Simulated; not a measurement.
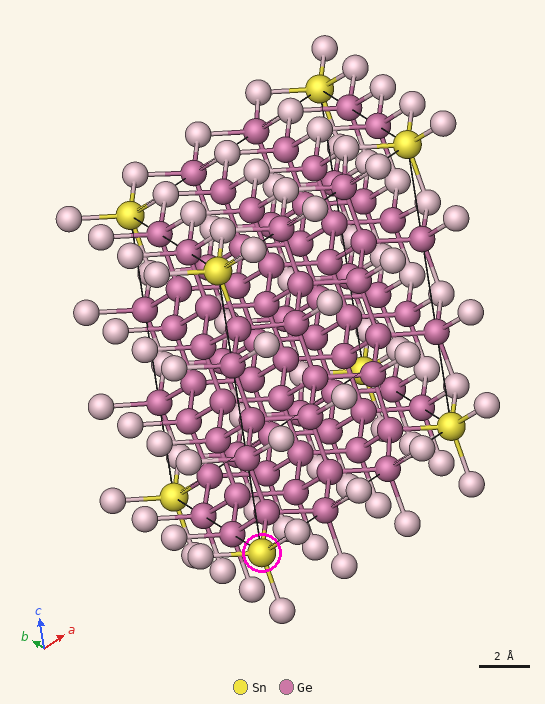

Crystal structure, ball-and-stick style, seen slightly off an axis. The simulation cell is outlined; an atom on or near a face, edge or corner is repeated at each equivalent position. Neighbours across the faces are drawn wherever a bond reaches them, in fainter colours.

The composition is SnGe53.

Does the bonding give isolated units, chains, sheets or a framework?

The bonds build a three-dimensional framework.

One atom is circled. What is it, and what surrounds it?

It is the only tin atom in the cell, bonded to four Ge in a tetrahedral arrangement at about 2.6 Å.

How many bonds does each kind of atom form?

The sticks give these coordination numbers: Ge 4.

Its origin is a structure as deposited in the Crystallography Open Database, repeated into a supercell with a point defect put in. The atoms were relaxed in a fixed cell with the program, DFT, PBE, plane-wave PAW, scalar-relativistic, frozen cores.

At this level of theory the cell isn't at rest (compressed, at 4 GPa), so its distances can differ from those at equilibrium, the more so the softer the solid.

Timing: the run behind this (54 atoms in its input) needed 7.4 min of wall time on 4 threads of Arm Neoverse V1, with a peak memory of 5.4 GiB. Command: `dft run input.yaml --threads 4 --pin off --max-ram 8192MiB --backend cpu --events-out ev --progress --plain --runs-dir out`. The host was shared, so the time is rough. The program was a development build.
